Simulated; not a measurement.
Run report: WC, single-point calculation (part 2 of 2)

The same run, continued: WC (slab, 32 atoms in the cell); DFT PBE+D3(BJ), scalar-relativistic, plane waves, PAW, no spin polarisation; cutoff 420 eV, 4×3×1 k-mesh, Gaussian smearing of 0.1 eV. The structure derives from an entry of the Crystallography Open Database. It belongs to a series of runs on one base structure; here: the slab at its places in the relaxed adsorbed structure.

**Output, continued**
```
  k-point 0: bands = ["-70.5134", "-70.5108", "-70.4834", "-70.4832", "-70.4430", "-70.4224", "-70.4054", "-70.3887", "-70.3799", "-70.3763", "-70.3605", "-70.3288", "-70.2432", "-70.2376", "-70.2137", "-70.2117", "-35.1321", "-35.1275", "-35.1205", "-35.0951", "-35.0638", "-35.0629", "-35.0450", "-35.0254", "-35.0203", "-34.9780", "-34.9454", "-34.9277", "-34.9225", "-34.9214", "-34.8815", "-34.8799", "-34.8704", "-34.8065", "-34.8045", "-34.7772", "-34.7416", "-34.7401", "-34.7123", "-34.6598",
      "-34.6527", "-34.6287", "-34.5545", "-34.5511", "-34.5293", "-34.5273", "-34.5045", "-34.4865", "-34.4732", "-34.4649", "-34.4621", "-34.4162", "-34.4142", "-34.4110", "-34.3943", "-34.3734", "-34.3552", "-34.3531", "-34.3467", "-34.3386", "-34.3347", "-34.2985", "-34.2349", "-34.2004", "-10.3871", "-8.8523", "-8.1717", "-8.0880", "-7.6572", "-7.6297", "-7.5595", "-7.5402", "-7.5084", "-7.2914", "-7.2503", "-6.8565", "-6.8543", "-6.5179", "-6.4722", "-6.3496",
      "-3.9702", "-3.1538", "-3.1471", "-3.0328", "-2.8596", "-2.7115", "-2.7023", "-2.2956", "-2.2827", "-2.2707", "-2.1805", "-1.9164", "-1.6215", "-1.6132", "-1.3972", "-1.3791", "-1.0911", "-0.7416", "-0.7221", "-0.5476", "-0.5065", "-0.4967", "-0.4588", "-0.3326", "-0.3069", "-0.1709", "-0.1522", "0.0906", "0.1533", "0.1652", "0.1730", "0.2545", "0.3695", "0.3780", "0.4060", "0.5072", "0.5196", "0.8958", "0.9628", "1.2039",
      "1.2878", "1.3079", "1.3614", "1.4870", "1.5533", "1.5768", "1.6295", "1.8377", "1.8658", "2.0874", "2.0900", "2.1455", "2.2179", "2.4521", "2.6046", "2.6365", "2.7599", "2.7967", "3.0021", "3.0113", "3.2441", "3.8029", "4.0246", "4.1356", "4.1414", "4.2352", "4.4451", "4.6261", "4.6582", "4.7037", "4.7352", "4.9650", "5.1433", "5.2548", "5.3631", "5.3763", "5.6516", "5.6532", "5.6926", "5.7574",
      "6.0387", "6.0523", "6.1780", "6.2694", "6.8785", "7.0486", "7.1013", "7.1520", "7.1856", "7.3249", "7.4913", "7.5031", "7.5473", "7.5797", "7.5914", "7.7833"]
  k-point 1: bands = ["-70.5127", "-70.5114", "-70.4834", "-70.4832", "-70.4416", "-70.4257", "-70.4022", "-70.3908", "-70.3800", "-70.3754", "-70.3605", "-70.3288", "-70.2420", "-70.2387", "-70.2137", "-70.2117", "-35.1208", "-35.1199", "-35.1099", "-35.0795", "-35.0785", "-35.0608", "-35.0421", "-35.0187", "-35.0140", "-35.0109", "-34.9759", "-34.9331", "-34.9279", "-34.9193", "-34.8803", "-34.8795", "-34.8328", "-34.8239", "-34.8124", "-34.8103", "-34.7305", "-34.7290", "-34.6808", "-34.6741",
      "-34.6589", "-34.6396", "-34.5495", "-34.5457", "-34.5207", "-34.5194", "-34.5024", "-34.4987", "-34.4569", "-34.4555", "-34.4370", "-34.4279", "-34.4254", "-34.4066", "-34.4060", "-34.3939", "-34.3515", "-34.3511", "-34.3450", "-34.3419", "-34.3338", "-34.3028", "-34.2248", "-34.2076", "-10.0616", "-9.1886", "-8.5855", "-7.9391", "-7.6160", "-7.5854", "-7.5417", "-7.4894", "-7.4096", "-7.3398", "-7.0566", "-6.8525", "-6.8500", "-6.6269", "-6.4501", "-6.3249",
      "-3.6591", "-3.2279", "-3.2136", "-3.1342", "-3.0393", "-3.0177", "-3.0139", "-2.6222", "-2.4294", "-2.3813", "-2.3797", "-2.0000", "-1.9965", "-1.7050", "-1.6220", "-1.5867", "-1.0802", "-0.5198", "-0.5057", "-0.4908", "-0.3943", "-0.2614", "-0.2605", "-0.2272", "-0.0803", "0.0525", "0.1057", "0.1137", "0.1250", "0.3451", "0.3606", "0.5245", "0.5866", "0.6096", "0.7017", "0.7282", "0.8749", "0.8930", "1.0981", "1.1399",
      "1.2043", "1.3521", "1.3820", "1.3963", "1.5424", "1.7281", "1.8570", "1.9191", "2.0170", "2.0687", "2.4856", "2.5003", "2.5046", "2.5271", "2.5665", "2.6538", "2.6641", "2.9381", "2.9509", "3.0343", "3.1626", "3.6963", "3.7142", "3.7593", "3.8296", "4.0284", "4.0729", "4.5250", "4.5786", "4.6767", "4.6975", "4.8029", "5.0011", "5.0041", "5.0938", "5.4651", "5.5856", "5.5910", "5.6849", "5.8742",
      "5.8834", "5.8916", "6.1590", "6.2326", "6.6890", "7.0273", "7.0378", "7.1850", "7.2632", "7.5006", "7.5401", "7.5439", "7.6356", "7.7182", "7.7610", "7.7698"]
  k-point 2: bands = ["-70.5090", "-70.5068", "-70.4878", "-70.4873", "-70.4395", "-70.4199", "-70.4029", "-70.3895", "-70.3832", "-70.3768", "-70.3636", "-70.3295", "-70.2388", "-70.2339", "-70.2178", "-70.2157", "-35.1072", "-35.0702", "-35.0667", "-35.0585", "-35.0473", "-35.0165", "-35.0069", "-34.9976", "-34.9801", "-34.9767", "-34.9424", "-34.9242", "-34.9184", "-34.8991", "-34.8505", "-34.8309", "-34.8283", "-34.8067", "-34.7979", "-34.7814", "-34.7338", "-34.7266", "-34.7022", "-34.6799",
      "-34.6655", "-34.6417", "-34.5981", "-34.5772", "-34.5624", "-34.5486", "-34.5310", "-34.5187", "-34.4841", "-34.4690", "-34.4466", "-34.4393", "-34.4366", "-34.4244", "-34.4174", "-34.4025", "-34.3972", "-34.3697", "-34.3584", "-34.3513", "-34.3404", "-34.3184", "-34.2999", "-34.2647", "-10.0606", "-8.6047", "-8.3359", "-8.1708", "-7.8924", "-7.7255", "-7.6011", "-7.4929", "-7.4275", "-7.1914", "-7.1095", "-6.9892", "-6.8354", "-6.5071", "-6.4828", "-6.3716",
      "-3.6523", "-2.9349", "-2.9143", "-2.8790", "-2.6923", "-2.6129", "-2.5647", "-2.4702", "-2.1457", "-2.1002", "-2.0228", "-1.7036", "-1.6164", "-1.5002", "-1.4544", "-1.4043", "-1.1723", "-1.1061", "-0.6611", "-0.6516", "-0.6337", "-0.6205", "-0.4576", "-0.2740", "-0.2208", "-0.0417", "-0.0021", "0.0495", "0.1074", "0.1474", "0.1732", "0.2523", "0.3923", "0.4039", "0.5938", "0.6582", "0.7318", "0.8036", "0.8599", "1.0658",
      "1.0959", "1.1840", "1.2220", "1.2731", "1.3749", "1.5665", "1.6584", "1.9438", "2.0815", "2.1286", "2.1484", "2.1736", "2.3511", "2.3693", "2.5898", "2.6461", "2.6943", "2.8129", "2.9125", "2.9249", "3.0443", "3.5030", "3.8248", "3.8312", "3.9627", "4.0597", "4.1426", "4.1985", "4.2486", "4.3720", "4.5218", "4.8676", "4.9393", "5.0365", "5.1295", "5.2627", "5.2993", "5.3713", "5.5523", "5.6117",
      "5.8760", "6.0328", "6.3134", "6.5174", "6.6393", "6.8455", "6.9422", "7.0255", "7.1895", "7.4009", "7.4396", "7.4606", "7.6190", "7.6931", "7.7606", "7.8284"]
  k-point 6: bands = ["-70.4990", "-70.4982", "-70.4973", "-70.4964", "-70.4355", "-70.4169", "-70.3985", "-70.3957", "-70.3852", "-70.3735", "-70.3696", "-70.3303", "-70.2286", "-70.2277", "-70.2257", "-70.2242", "-35.0656", "-35.0497", "-35.0362", "-35.0203", "-35.0171", "-34.9882", "-34.9712", "-34.9530", "-34.9400", "-34.9320", "-34.9241", "-34.8887", "-34.8663", "-34.8438", "-34.8368", "-34.8305", "-34.8002", "-34.7925", "-34.7785", "-34.7698", "-34.7148", "-34.6960", "-34.6880", "-34.6781",
      "-34.6633", "-34.6545", "-34.6478", "-34.6300", "-34.6005", "-34.5885", "-34.5870", "-34.5827", "-34.5049", "-34.5001", "-34.4977", "-34.4783", "-34.4499", "-34.4451", "-34.4346", "-34.4250", "-34.4063", "-34.3941", "-34.3845", "-34.3650", "-34.3510", "-34.3435", "-34.3324", "-34.3108", "-9.3344", "-8.9531", "-8.6112", "-8.1165", "-7.8679", "-7.8396", "-7.6295", "-7.5582", "-7.2519", "-7.1441", "-7.0649", "-6.8648", "-6.8307", "-6.6527", "-6.5058", "-6.3834",
      "-3.0957", "-2.8543", "-2.7567", "-2.6590", "-2.5872", "-2.4865", "-2.4158", "-2.1281", "-2.1025", "-1.9927", "-1.9461", "-1.9047", "-1.6828", "-1.4977", "-1.4869", "-1.3555", "-1.0590", "-0.9338", "-0.8779", "-0.7992", "-0.6943", "-0.5355", "-0.4542", "-0.4278", "-0.3363", "-0.1492", "-0.1022", "0.0225", "0.1472", "0.2243", "0.2442", "0.2773", "0.5840", "0.6655", "0.7315", "0.7498", "0.7862", "0.8630", "0.8995", "0.9325",
      "1.1051", "1.1432", "1.1802", "1.2148", "1.3009", "1.5957", "1.6654", "1.7397", "1.8992", "1.9243", "2.0036", "2.0762", "2.4253", "2.4870", "2.5407", "2.5546", "2.6620", "2.8126", "2.8726", "2.9256", "2.9861", "3.1009", "3.3227", "3.3660", "3.4306", "3.6217", "3.6547", "4.2737", "4.4068", "4.4570", "4.4769", "4.5477", "4.6779", "4.7191", "4.7416", "5.1218", "5.3460", "5.4162", "5.4425", "5.5415",
      "5.7902", "5.8472", "6.0359", "6.3170", "6.5490", "6.6721", "6.8023", "6.9163", "7.2110", "7.2674", "7.5102", "7.5550", "7.5727", "7.6625", "7.7067", "7.8248"]
```

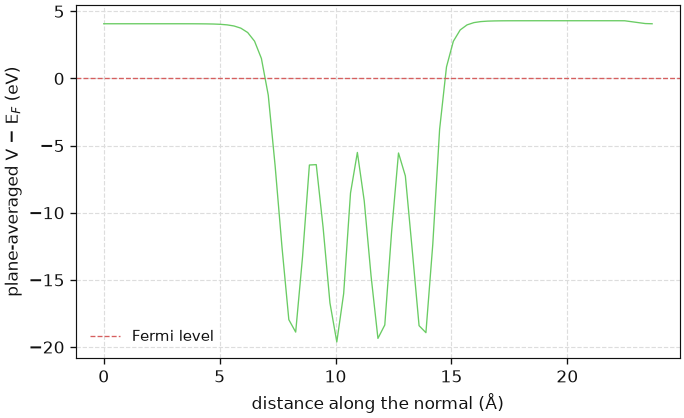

Plane average of the electrostatic potential energy of an electron across the cell, from the Fermi level. The vacuum level lies 4.30 eV above the Fermi level on the upper side and 4.07 eV on the lower.

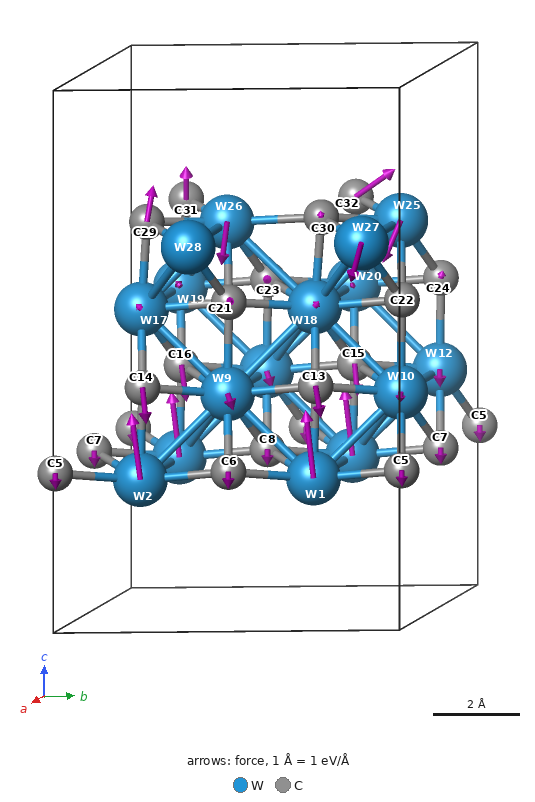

Forces on the atoms as pink arrows (ball-and-stick view of the cell of the calculation, with the vacuum cut short, seen slightly off an axis; atoms are numbered from 1 in the order of the input); the smallest are left out. The largest act on W1, W3 (1.62 eV/Å); W2 (1.59 eV/Å); W4 (1.57 eV/Å); C32 (1.21 eV/Å), among others. The geometry is not a stationary point of this energy.

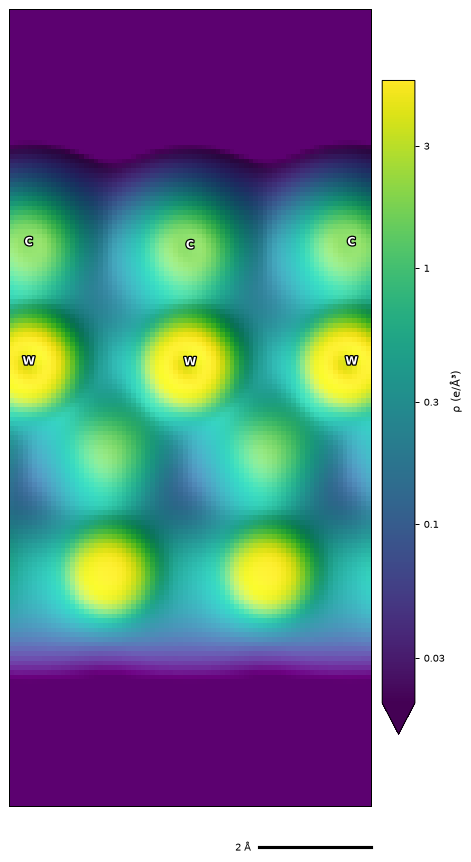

Valence electron density on the (010) plane of the calculation cell, a cut from vacuum to vacuum. Atoms in the plane: W and C. W–C (2.10 Å): the density is about 0.81 e/Å³ at the midpoint. W–C (2.15 Å): the density is about 0.72 e/Å³ at the midpoint. The density dies away to nearly zero in the vacuum. The plotted fields are those of the smooth pseudo-waves, so they aren't physical inside the PAW spheres.

**Summary**

```csv
quantity,value
outcome,converged
electrons treated,288
free energy,−170165.6611 eV
"work function, top face",4.30 eV
"work function, bottom face",4.07 eV
Fermi energy,3.747 eV
gap on the k-point mesh,none (metallic)
work function (upper face),4.30 eV
largest force (length of the vector),1.623 eV/Å
wall time,43 s (CPU time 2.8 min)
peak memory,3.5 GiB
```

**Remarks**

Spin–orbit coupling is left out, which matters for W.

Hardware: 4 threads of Intel Xeon Platinum 8259CL (Skylake/Cascade Lake). The host was shared with other jobs. The program was a development build.
